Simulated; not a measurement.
# Geometry relaxation, with input and output: MgSe (part 2 of 2)

MgSe (interface cell, 8 atoms in the cell); DFT PBEsol, scalar-relativistic, plane waves, PAW, no spin polarisation; cutoff 420 eV, 6×6×2 k-mesh, Gaussian smearing of 0.05 eV. The structure derives from a Materials Project entry. It belongs to a series of runs on one base structure; here: antiphase boundary on (0 0 1), species swapped.

Geometry of the input (Å; fractional positions):
```
4.1987  0.0000  0.0000
0.0000  4.1987  0.0000
0.0000  0.0000  11.8757
Mg 0.0000  0.0000  0.0000
Mg 0.5000  0.5000  0.2500
Se 0.0000  0.5000  0.1250
Se 0.5000  0.0000  0.3750
Se 0.0000  0.0000  0.5000
Se 0.5000  0.5000  0.7500
Mg 0.0000  0.5000  0.6250
Mg 0.5000  0.0000  0.8750
```

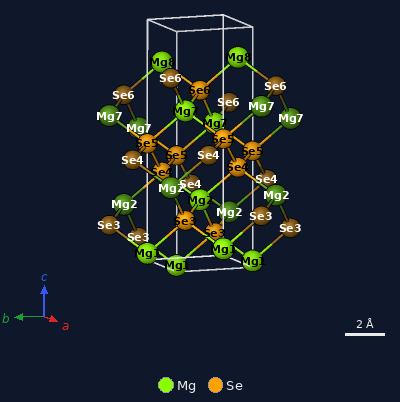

Fig. 1: The geometry at step 4 of the log (ball-and-stick view of the cell of the calculation, seen at an oblique angle; neighbours outside the cell are drawn fainter; atoms are numbered from 1 in the order of the input).

```
basis re-selected at this cell: Δ(F+E_penalty+E_count) = -6.301e-4 eV, ΔP = +0.000 GPa vs the last step (what re-selecting the basis moved, of the pressure what is left beyond the Pulay correction that the steps carried, after the strain that the cell walked since its last selection, with what the two solves' SCF thresholds leave and, on support functions, any second-order correction that the steps lacked; it is no measure of the basis error at this ecutwfc). The dense FFT grid was sized anew with the basis: this SCF ran on 30×30×90 points, the steps before it on 30×30×80, so part of this shift can come from that change (see relax.cell in the input reference). This SCF's stress stands 8.54e-4 GPa from its target on what of the cell is left free (relax.cell.stress_tol is 1.00e-1 GPa) and its largest allowed force component is 3.74e-3 eV/Å (relax.f_tol is 2.00e-2 eV/Å): within both
SCF converged after 8 iterations
Free energy (F): -29349.681738 eV
Harris-Foulkes:  -29349.681738 eV  (|F-HF|=1.82e-11)
Internal energy: -29349.681737 eV  (E = F + TS)
E sigma→0 (E₀):  -29349.681738 eV
Entropy (-TS):   -0.000001 eV (-0.000 meV/atom)
Fermi energy:    5.870536 eV
--- Per-component energies (eV) ---
  E_band       = -3158.597951
  E_kinetic    = 781.162535
  E_local      = -19527.914430  (includes V_loc(G=0)·N_el)
  E_nonlocal   = -1986.459889
  E_hartree    = 8675.741273
  E_xc         = -528.902187
  E_vxc        = -542.204391  (∫ρ·V_xc dr)
  E_paw        = -8595.483531  (= ΣΔE_a)
  E_vpaw       = 765.338108  (= ΣTr[D̂ρ^β])
  E_aug_tail   = -0.002366  (compensation charges beyond the density's cutoff)
  E_ewald      = -8172.092393
  E_core_change = 4.269251  (= ΣΔE_core)
  E_smearing   = -0.000001  (= −TS)
  E_closure    = 0.000000  (closes the sum)
  Σ components = -29349.681738   (vs F -29349.681738, Δ=0.00e0)
--- Forces (eV/Å), atoms counted from 1 ---
  atom   1  Mg     0.00000000     0.00000000    -0.00174745
  atom   2  Mg     0.00000000     0.00000000    -0.00078111
  atom   3  Se     0.00000000     0.00000000     0.00277308
  atom   4  Se     0.00000000     0.00000000    -0.00374116
  atom   5  Se     0.00000000     0.00000000     0.00374116
  atom   6  Se     0.00000000     0.00000000    -0.00277308
  atom   7  Mg     0.00000000     0.00000000     0.00078111
  atom   8  Mg     0.00000000     0.00000000     0.00174745
  max |Σ_I F_I| component: 0.00e0 eV/Å
--- Stress (GPa, compression-positive) ---
        7.783680       0.000000       0.000000
        0.000000      -0.254294       0.000000
        0.000000       0.000000       0.000854
  P = ⅓ Tr σ = 2.5101 GPa (25.101 kbar)
--- Band table (eV; the first three rows and the last of 32) ---
  k-point 0: bands = ["-70.4348", "-70.4348", "-69.9953", "-69.9936", "-43.0251", "-43.0064", "-42.9969", "-42.9423", "-42.9358", "-42.9050", "-42.7713", "-42.7655", "-42.7644", "-42.7569", "-41.9016", "-41.9016", "-41.8985", "-41.8985", "-41.8907", "-41.8907", "-41.8862", "-41.8862", "-41.8862", "-41.8862", "-37.3890", "-37.3890", "-37.3813", "-37.3812", "-37.3633", "-37.3633", "-36.9597", "-36.9492", "-36.9400", "-36.9377", "-36.9203", "-36.9079", "-10.4094", "-7.5902", "-7.5606", "-5.9916", "-0.7053", "0.9121", "1.2303", "1.4039", "2.1449", "2.9766", "3.0085", "3.0775", "3.1669", "3.2678", "4.2997", "4.4347", "6.5831", "6.6969", "6.8344", "7.7758", "9.1960", "9.3726", "9.4440", "9.8226", "10.3262", "10.5501", "10.9272"]
  k-point 1: bands = ["-70.4348", "-70.4348", "-69.9953", "-69.9936", "-43.0251", "-43.0064", "-42.9969", "-42.9423", "-42.9358", "-42.9050", "-42.7713", "-42.7655", "-42.7644", "-42.7569", "-41.9016", "-41.9016", "-41.8985", "-41.8985", "-41.8907", "-41.8907", "-41.8862", "-41.8862", "-41.8862", "-41.8862", "-37.3890", "-37.3890", "-37.3813", "-37.3812", "-37.3633", "-37.3633", "-36.9597", "-36.9492", "-36.9400", "-36.9377", "-36.9203", "-36.9079", "-10.4093", "-7.6019", "-7.5484", "-5.9924", "-0.7053", "0.9819", "1.2305", "1.2552", "2.4845", "2.6897", "2.9585", "3.0275", "3.1417", "3.2971", "4.4294", "4.5126", "6.4864", "6.6891", "6.9626", "7.4338", "9.0631", "9.2847", "9.9270", "10.0967", "10.3310", "10.7252", "11.3492"]
  k-point 2: bands = ["-70.4348", "-70.4348", "-69.9953", "-69.9936", "-43.0251", "-43.0064", "-42.9969", "-42.9423", "-42.9358", "-42.9050", "-42.7713", "-42.7655", "-42.7644", "-42.7568", "-41.9016", "-41.9016", "-41.8985", "-41.8985", "-41.8907", "-41.8907", "-41.8862", "-41.8862", "-41.8862", "-41.8862", "-37.3892", "-37.3892", "-37.3812", "-37.3812", "-37.3633", "-37.3633", "-36.9597", "-36.9492", "-36.9402", "-36.9379", "-36.9203", "-36.9079", "-10.3709", "-7.5368", "-7.5154", "-5.9535", "-0.6717", "0.4479", "1.3304", "1.4876", "1.8395", "2.3035", "3.0094", "3.0378", "3.0599", "3.3560", "3.9469", "4.4548", "6.7515", "7.1563", "7.7257", "8.1360", "9.1454", "9.3208", "9.8636", "9.9079", "9.9478", "10.6538", "11.4472"]
  k-point 31: bands = ["-70.4348", "-70.4348", "-69.9944", "-69.9944", "-43.0357", "-43.0357", "-42.9486", "-42.9486", "-42.9211", "-42.9211", "-42.7672", "-42.7672", "-42.7619", "-42.7619", "-41.9014", "-41.9014", "-41.8983", "-41.8983", "-41.8906", "-41.8906", "-41.8863", "-41.8863", "-41.8861", "-41.8861", "-37.3898", "-37.3898", "-37.3811", "-37.3811", "-37.3644", "-37.3644", "-36.9560", "-36.9560", "-36.9396", "-36.9396", "-36.9128", "-36.9128", "-8.5332", "-8.5332", "-7.1672", "-7.1672", "0.2343", "0.2343", "0.5843", "0.5843", "1.6696", "1.6696", "1.8293", "1.8293", "2.5270", "2.5270", "5.5251", "5.5251", "6.8477", "6.8477", "8.1811", "8.1811", "8.2755", "8.2755", "8.5424", "8.5424", "10.4516", "10.4516", "11.6526"]
--- Relaxed structure (5 steps of the walk, 5 accepted, 1 SCFs on fresh bases) ---
  F+E_penalty+E_count = -29349.68173830 eV   max|allowed force component| = 3.741e-3 eV/Å   (the final SCF, on the basis selected at the relaxed cell)
  cell:  # Å, volume = 221.4178 Å³
    - [4.1986978108, 0.0, 0.0]
    - [0.0, 4.1986978108, 0.0]
    - [0.0, 0.0, 12.55981701732789]
  atoms:
    - { symbol: Mg, position: [1.2184138143068374e-35, 1.0033996117821013e-35, 0.026426210642389387] }
    - { symbol: Mg, position: [0.5, 0.5, 0.26515109592169955] }
    - { symbol: Se, position: [-1.07507101262368e-35, 0.5, 0.15382759620337622] }
    - { symbol: Se, position: [0.5, -1.4334280168315733e-36, 0.3908093498821246] }
    - { symbol: Se, position: [-4.30028405049472e-36, -1.4334280168315733e-36, 0.48419065011787543] }
    - { symbol: Se, position: [0.5, 0.5, 0.721172403796624] }
    - { symbol: Mg, position: [7.167140084157867e-37, 0.5, 0.6098489040783005] }
    - { symbol: Mg, position: [0.5, -1.4334280168315733e-36, 0.8485737893576106] }
--- Löwdin populations: 8 sites ---
  site symbol       q [e]
     0     Mg      9.1540
     1     Mg      8.6168
     2     Se     17.3021
     3     Se     16.4773
     4     Se     16.4773
     5     Se     17.3021
     6     Mg      8.6168
     7     Mg      9.1540
  spilling = 0.008653 (of n_electrons = 104.000000)
```

## File populations.tsv
```
# site	symbol	l	j	q
# orbitals = lowdin
# n_electrons = 104.000000
# spilling = 0.008653
0	Mg	0_2S	-	1.999007
0	Mg	0_3S	-	1.155019
0	Mg	1_2P	-	5.999950
1	Mg	0_2S	-	1.998391
1	Mg	0_3S	-	0.618443
1	Mg	1_2P	-	5.999931
2	Se	0_4S	-	1.892417
2	Se	1_4P	-	5.409742
2	Se	2_3D	-	9.999899
3	Se	0_4S	-	1.894169
3	Se	1_4P	-	4.583303
3	Se	2_3D	-	9.999798
4	Se	0_4S	-	1.894169
4	Se	1_4P	-	4.583303
4	Se	2_3D	-	9.999798
5	Se	0_4S	-	1.892417
5	Se	1_4P	-	5.409742
5	Se	2_3D	-	9.999899
6	Mg	0_2S	-	1.998391
6	Mg	0_3S	-	0.618443
6	Mg	1_2P	-	5.999931
7	Mg	0_2S	-	1.999007
7	Mg	0_3S	-	1.155019
7	Mg	1_2P	-	5.999950
```

## Trajectory as extended XYZ (Å, eV, eV/Å), 6 frames, from step=1 to step=6
```
8
Lattice="4.1987 0.0000 0.0000 0.0000 4.1987 0.0000 0.0000 0.0000 11.8757" Properties=species:S:1:pos:R:3:forces:R:3 step=1 energy=-29348.73639 pressure_GPa=3.90
Mg    0.0000    0.0000    0.0000    0.0000   0.0000   1.8054
Mg    2.0993    2.0993    2.9689    0.0000   0.0000  -0.4536
Se    0.0000    2.0993    1.4845    0.0000   0.0000   0.5922
Se    2.0993    0.0000    4.4534    0.0000   0.0000   0.5390
Se    0.0000    0.0000    5.9379    0.0000   0.0000  -0.5390
Se    2.0993    2.0993    8.9068    0.0000   0.0000  -0.5922
Mg    0.0000    2.0993    7.4223    0.0000   0.0000   0.4536
Mg    2.0993    0.0000   10.3912    0.0000   0.0000  -1.8054
8
Lattice="4.1987 0.0000 0.0000 0.0000 4.1987 0.0000 0.0000 0.0000 12.1599" Properties=species:S:1:pos:R:3:forces:R:3 step=2 energy=-29349.44396 pressure_GPa=3.11
Mg    0.0000    0.0000    0.1995    0.0000   0.0000   0.4526
Mg    2.0993    2.0993    3.0696    0.0000   0.0000   0.0471
Se    0.0000    2.0993    1.6799    0.0000   0.0000   0.2940
Se    2.0993    0.0000    4.6145    0.0000   0.0000   0.4354
Se    0.0000    0.0000    6.0254    0.0000   0.0000  -0.4354
Se    2.0993    2.0993    8.9600    0.0000   0.0000  -0.2940
Mg    0.0000    2.0993    7.5703    0.0000   0.0000  -0.0471
Mg    2.0993    0.0000   10.4404    0.0000   0.0000  -0.4526
8
Lattice="4.1987 0.0000 0.0000 0.0000 4.1987 0.0000 0.0000 0.0000 12.5663" Properties=species:S:1:pos:R:3:forces:R:3 step=3 energy=-29349.67907 pressure_GPa=2.53
Mg    0.0000    0.0000    0.3501    0.0000   0.0000  -0.0915
Mg    2.0993    2.0993    3.3327    0.0000   0.0000   0.0395
Se    0.0000    2.0993    1.9451    0.0000   0.0000  -0.0311
Se    2.0993    0.0000    4.9086    0.0000   0.0000   0.0162
Se    0.0000    0.0000    6.0869    0.0000   0.0000  -0.0162
Se    2.0993    2.0993    9.0504    0.0000   0.0000   0.0311
Mg    0.0000    2.0993    7.6628    0.0000   0.0000  -0.0395
Mg    2.0993    0.0000   10.6454    0.0000   0.0000   0.0915
8
Lattice="4.1987 0.0000 0.0000 0.0000 4.1987 0.0000 0.0000 0.0000 12.5586" Properties=species:S:1:pos:R:3:forces:R:3 step=4 energy=-29349.68096 pressure_GPa=2.52
Mg    0.0000    0.0000    0.3364    0.0000   0.0000  -0.0264
Mg    2.0993    2.0993    3.3312    0.0000   0.0000  -0.0060
Se    0.0000    2.0993    1.9338    0.0000   0.0000   0.0045
Se    2.0993    0.0000    4.9060    0.0000   0.0000   0.0165
Se    0.0000    0.0000    6.0828    0.0000   0.0000  -0.0165
Se    2.0993    2.0993    9.0550    0.0000   0.0000  -0.0045
Mg    0.0000    2.0993    7.6576    0.0000   0.0000   0.0060
Mg    2.0993    0.0000   10.6524    0.0000   0.0000   0.0264
8
Lattice="4.1987 0.0000 0.0000 0.0000 4.1987 0.0000 0.0000 0.0000 12.5598" Properties=species:S:1:pos:R:3:forces:R:3 step=5 energy=-29349.68111 pressure_GPa=2.51
Mg    0.0000    0.0000    0.3319    0.0000   0.0000  -0.0017
Mg    2.0993    2.0993    3.3302    0.0000   0.0000  -0.0007
Se    0.0000    2.0993    1.9320    0.0000   0.0000   0.0027
Se    2.0993    0.0000    4.9085    0.0000   0.0000  -0.0039
Se    0.0000    0.0000    6.0813    0.0000   0.0000   0.0039
Se    2.0993    2.0993    9.0578    0.0000   0.0000  -0.0027
Mg    0.0000    2.0993    7.6596    0.0000   0.0000   0.0007
Mg    2.0993    0.0000   10.6579    0.0000   0.0000   0.0017
8
Lattice="4.1987 0.0000 0.0000 0.0000 4.1987 0.0000 0.0000 0.0000 12.5598" Properties=species:S:1:pos:R:3:forces:R:3 step=6 energy=-29349.68174 pressure_GPa=2.51
Mg    0.0000    0.0000    0.3319    0.0000   0.0000  -0.0017
Mg    2.0993    2.0993    3.3302    0.0000   0.0000  -0.0008
Se    0.0000    2.0993    1.9320    0.0000   0.0000   0.0028
Se    2.0993    0.0000    4.9085    0.0000   0.0000  -0.0037
Se    0.0000    0.0000    6.0813    0.0000   0.0000   0.0037
Se    2.0993    2.0993    9.0578    0.0000   0.0000  -0.0028
Mg    0.0000    2.0993    7.6596    0.0000   0.0000   0.0008
Mg    2.0993    0.0000   10.6579    0.0000   0.0000   0.0017
```

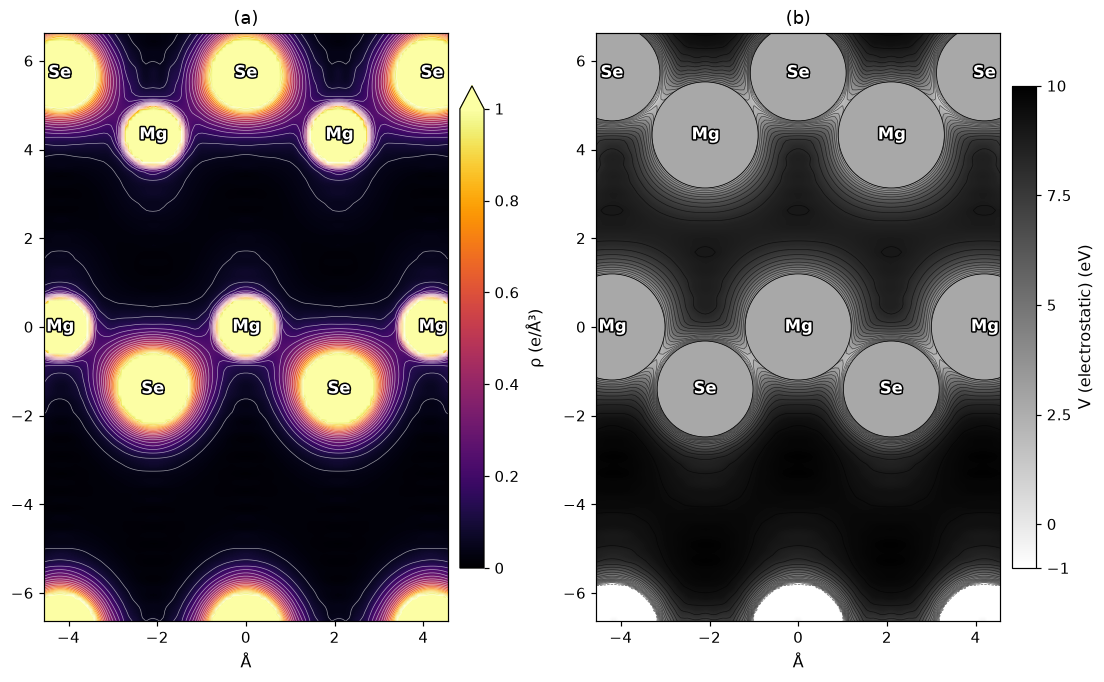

Fig. 2: (a) valence charge density (pseudo); (b) electrostatic potential (local pseudopotential plus Hartree) felt by an electron on the (010) plane of the calculation cell. Grey discs, where drawn, cover atomic cores. The plane passes through Mg and Se nuclei. Mg–Se (2.52 Å): the density is about 0.37 e/Å³ at the midpoint. Away from the nuclei the density in this plane falls to 0.006 e/Å³ at its lowest. Outside the cores the potential energy rises away from the atoms and is highest about 2.6 Å from the nearest atoms; outside the discs it spans about 10 eV, and its zero is arbitrary. The fields are those of the smooth PAW valence density.

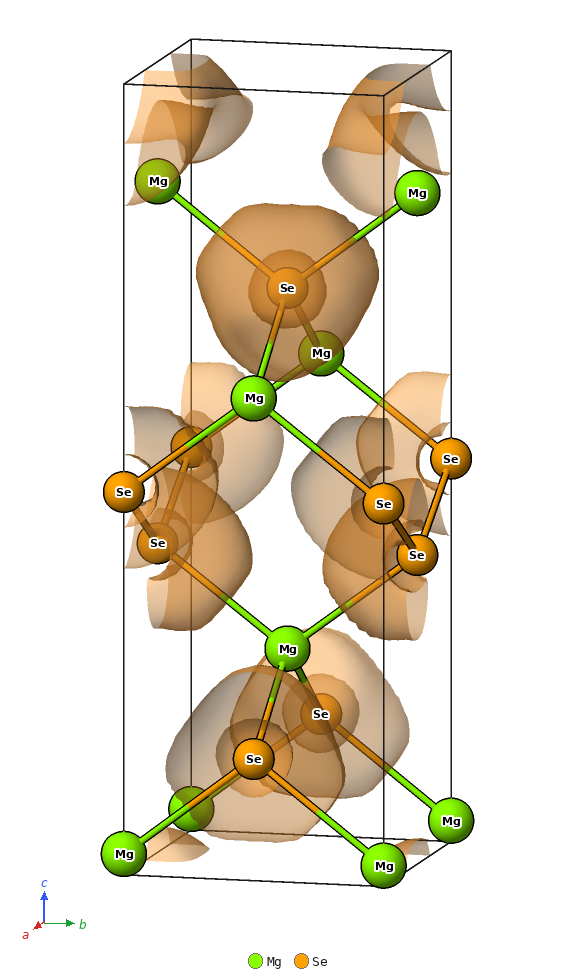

Fig. 3: Isosurface of the ELF at 0.7 (orange), seen slightly off an axis. Only the valence region is drawn (cores and ρ < 0.01 e/Å³ removed). Sticks mark near contacts. The outline is the calculation cell. Values along some short contacts: Se–Se (2.40 Å): the ELF peaks at about 0.70 between the atoms, which marks a covalent bond. Mg–Se (2.52 Å): the ELF is about 0.80 at the midpoint.

## Summary

```json
{"quantity": "outcome", "value": "converged"}
{"quantity": "electrons treated", "value": "104"}
{"quantity": "free energy", "value": "−29349.6817 eV"}
{"quantity": "Fermi energy", "value": "5.871 eV"}
{"quantity": "gap on the k-point mesh", "value": "0.28 eV"}
{"quantity": "final volume", "value": "221.42 Å³"}
{"quantity": "largest force (length of the vector) at the end", "value": "0.004 eV/Å"}
{"quantity": "hardware", "value": "2 threads of Arm Neoverse V2, 24 GiB of memory available, shared host"}
{"quantity": "wall time", "value": "78 s (CPU time 2.6 min)"}
{"quantity": "peak memory", "value": "0.69 GiB"}
```
